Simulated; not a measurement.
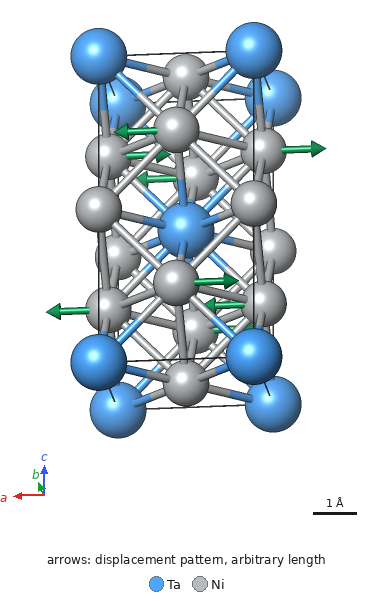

Phonons of a crystal of TaNi₃, space group I4/mmm (No. 139), at the zone centre. The optical levels lie at 158, 177 (×2), 205 (×2), 210, 227, 240 (×2) cm⁻¹. One mode is drawn. Displacements are drawn as green arrows; their common scale and sign are arbitrary. A ball-and-stick model of the conventional cell (2 times the calculation's cell), seen from a free direction. Lengths and directions refer to the drawn axes.

Level of theory: DFT PBE, scalar-relativistic, plane waves, PAW. Settings: plane-wave cutoff 420 eV; k-point mesh 18 × 18 × 18; occupations fermi dirac; smearing width 0.15 eV; no spin polarisation.

The frequencies depend somewhat on the k-mesh and the smearing.

> To which level does it belong?

The level at 240 cm⁻¹. This is the E_g mode (doubly degenerate; one member of the set is drawn), the highest optical level, Raman-active by symmetry. The Ta and Ni (2b) atoms stay at rest; all motion is along a; atoms of one kind move against one another, with no net shift of their sublattice.

The PBE phonon run behind this took 12 min of wall time on 4 threads of Arm Neoverse V1, with a peak memory of 5 GiB. The command was `dft run input.yaml --threads 4 --pin off --max-ram 8192MiB --backend cpu --events-out ev --progress --plain --runs-dir out`. The host was shared, and the program was a development build.
